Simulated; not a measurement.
# ZrB (Fm-3m): charge-density difference against the sublattices from a Python script

The task is a charge-density difference against the sublattices, for ZrB (Fm-3m).

All numbers are computed with an electronic-structure code, driven from Python. Level of theory: DFT PBEsol, plane waves, PAW.

### 1 The system

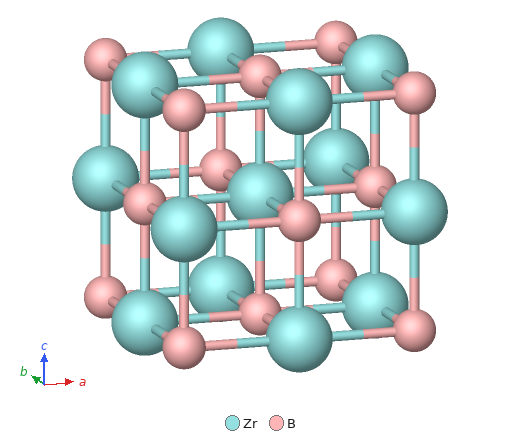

The starting structure, viewed slightly off an axis; zirconium light teal, boron pink. The cell is the conventional one. Atoms on cell faces are repeated.

The script holds or builds the structure itself.

### 2 The code

The input, drho.py:

```python
"""Charge transfer in ZrB from a density difference."""

import warnings

import dft as az
import numpy as np

XC = "pbesol"
OCCUPATIONS = "cold"
ECUT = 460
MESH = (8, 8, 8)

vectors0 = np.array([
    [0.0, 2.456321, 2.456321],
    [2.456321, 0.0, 2.456321],
    [2.456321, 2.456321, 0.0],
])
sites = [
    ("Zr", [0.5, 0.5, 0.5]),
    ("B", [0.0, 0.0, 0.0]),
]


def on_lattice(cell):
    crystal = az.Crystal(lattice=az.Lattice.of(cell))
    for symbol, position in sites:
        crystal = crystal.atom(symbol, position)
    return crystal


def main() -> None:
    warnings.simplefilter("ignore", az.DeckWarning)

    # same cell, cutoff and mesh for the crystal and its parts
    def solve(crystal):
        return (
            crystal.calculation()
            .functional(XC)
            .occupations(OCCUPATIONS)
            .basis(ECUT, grid_basis="typed")
            .kpoints(*MESH)
            .density()
            .run(threads=1)
        )


    whole = solve(on_lattice(vectors0))
    difference = whole.density().channels[0].density_e_per_ang3.copy()
    binding = whole.report["free_energy_ev"]
    for element in ["Zr", "B"]:
        part = az.Crystal(lattice=az.Lattice.of(vectors0))
        for symbol, position in sites:
            if symbol == element:
                part = part.atom(symbol, position)
        alone = solve(part)
        difference -= alone.density().channels[0].density_e_per_ang3
        binding -= alone.report["free_energy_ev"]
        print(f"{element} sublattice: {alone.report['n_electrons']:g} electrons, {alone.report['n_iterations']} iterations")

    voxel = abs(np.linalg.det(vectors0)) / difference.size
    print(f"energy of the crystal less its unpolarised sublattices: {binding / len(sites):.4f} eV/atom")
    print(f"net charge of the difference {difference.sum() * voxel:.5f} e, charge moved {0.5 * np.abs(difference).sum() * voxel:.3f} e")
    print(f"extremes {difference.min():.4f} and {difference.max():.4f} e/A^3")
    for (symbol, position) in sites:
        index = tuple(int(round(p * n)) % n for p, n in zip(position, difference.shape))
        print(f"  change of the pseudo-density at the grid point nearest {symbol}: {difference[index]:+.4f} e/A^3")
    profile = difference.mean(axis=(0, 1))
    print("planar mean along the third vector:", np.round(profile[:: max(len(profile) // 12, 1)], 4))


if __name__ == "__main__":
    main()
```

### 3 The calls as engine input

The package turns the script's settings into the engine's input (first run):

```yaml
crystal:
  lattice:
    - [0.0, 2.456321, 2.456321]
    - [2.456321, 0.0, 2.456321]
    - [2.456321, 2.456321, 0.0]
  atoms:
    - { symbol: Zr, position: [0.5, 0.5, 0.5] }
    - { symbol: B, position: [0.0, 0.0, 0.0] }
basis:
  ecutwfc: 460.0
  fft_grid_basis: typed
kpoints:
  mp_grid:
    grid: [8, 8, 8]
hamiltonian:
  xc: pbesol
scf:
  occupations:
    method: cold
output:
  write_density: true
```

### 4 Launch

The run is started by

```
python drho.py
```

What it wrote:

```text
Zr sublattice: 12 electrons, 6 iterations
B sublattice: 3 electrons, 5 iterations
energy of the crystal less its unpolarised sublattices: -3.2536 eV/atom
net charge of the difference -0.00000 e, charge moved 0.472 e
extremes -0.1260 and 0.1014 e/A^3
  change of the pseudo-density at the grid point nearest Zr: -0.0308 e/A^3
  change of the pseudo-density at the grid point nearest B: -0.1260 e/A^3
planar mean along the third vector: [ 0.007   0.0091  0.0096  0.0067  0.0016 -0.0118 -0.0254 -0.02   -0.0039
  0.0048  0.0083  0.01    0.0076]
```

Run time: 2.1 s. Hardware: 1 thread of Arm Neoverse V1, shared host; peak memory 0.34 GiB.

### 5 What changed from run to run

The engine's inputs for the other runs:

Run 2, against run 1:

```diff
@@ -8 +7,0 @@
-    - { symbol: B, position: [0.0, 0.0, 0.0] }
```

Run 3, against run 1:

```diff
@@ -7 +6,0 @@
-    - { symbol: Zr, position: [0.5, 0.5, 0.5] }
```

### 6 The runs side by side

From the records of these 3 runs:

```csv
run,system,energy (eV/atom),volume (Å³/atom),SCF cycles,CPU time (s)
1,ZrB (2 atoms),-2141.0438,14.82,5,0.59
2,Zr (1 atom),-4128.1082,29.64,6,0.44
3,B (1 atom),-147.4721,29.64,5,0.32
```

Energies are free energies F = E - TS of the smeared occupations. Totals carry meaning only in balanced differences at one level of theory.

### 7 What came out

| quantity | value |
| --- | --- |
| charge moved | 0.472 e |
| crystal less its sublattices | -3.2536 eV/atom |
| runs compared | 3 |

What this shows: All 3 runs converged, in 5 to 6 cycles. Notes:
- The mesh is modest for a metal, so energies are good to some meV an atom at best, and derived values to several per cent.
- The fields are valence quantities on the plane-wave grid; their values near the nuclei depend on the potentials.
- This cell is a computed structure, which may not be the phase found in nature.
- The fields are smooth valence densities, so values at the nuclei aren't all-electron ones; the sublattices are artificial, unpolarised references.
